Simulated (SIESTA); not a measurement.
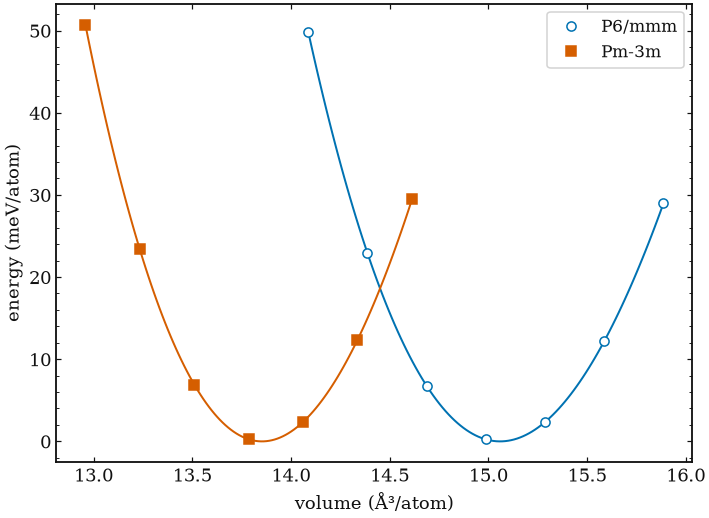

The picture above shows the energy against volume, with one curve for each structure, for WO₃. Each energy curve has its own zero, so the curves don't rank the structures.

Computed with SIESTA 5.4.2: DFT in numerical atomic orbitals with pseudopotentials, no spin polarisation; energies at scaled volumes of the given cell, shape and fractions fixed, counted from the fit's minimum, third-order Birch-Murnaghan fit. Level: LDA.

occupations Fermi–Dirac; smearing width 0.05 eV; potentials PseudoDojo 0.4 standard, converted to PSML, two zetas on semicore shells.

Settings that differ: P6/mmm: k mesh 3×3×5; Pm-3m: k mesh 7×7×7.

Give the values behind the plot as a table.

P6/mmm:
```tsv
volume (Å³/atom)	energy (meV/atom)
14.09	49.79
14.39	22.88
14.69	6.75
14.99	0.24
15.29	2.36
15.59	12.20
15.89	28.97
```

Pm-3m:
```tsv
volume (Å³/atom)	energy (meV/atom)
12.96	50.71
13.23	23.37
13.51	6.90
13.79	0.26
14.06	2.39
14.34	12.36
14.61	29.45
```

Note: mulliken charges of long orbitals; short basis over semicore shells; the atomic fractions, and in a volume scan the shape, are frozen while scaling, which makes layered, chain and framework solids too stiff.

Time and hardware: of two timed runs behind this (LDA equation of state; inputs of 4 to 12 atoms), the shorter took 4.4 min of wall time and the longer 14 min, on one thread of AMD EPYC 7R43 (Zen 3) or Intel Xeon 6975P-C (Granite Rapids). The hosts were shared, so the times are rough.
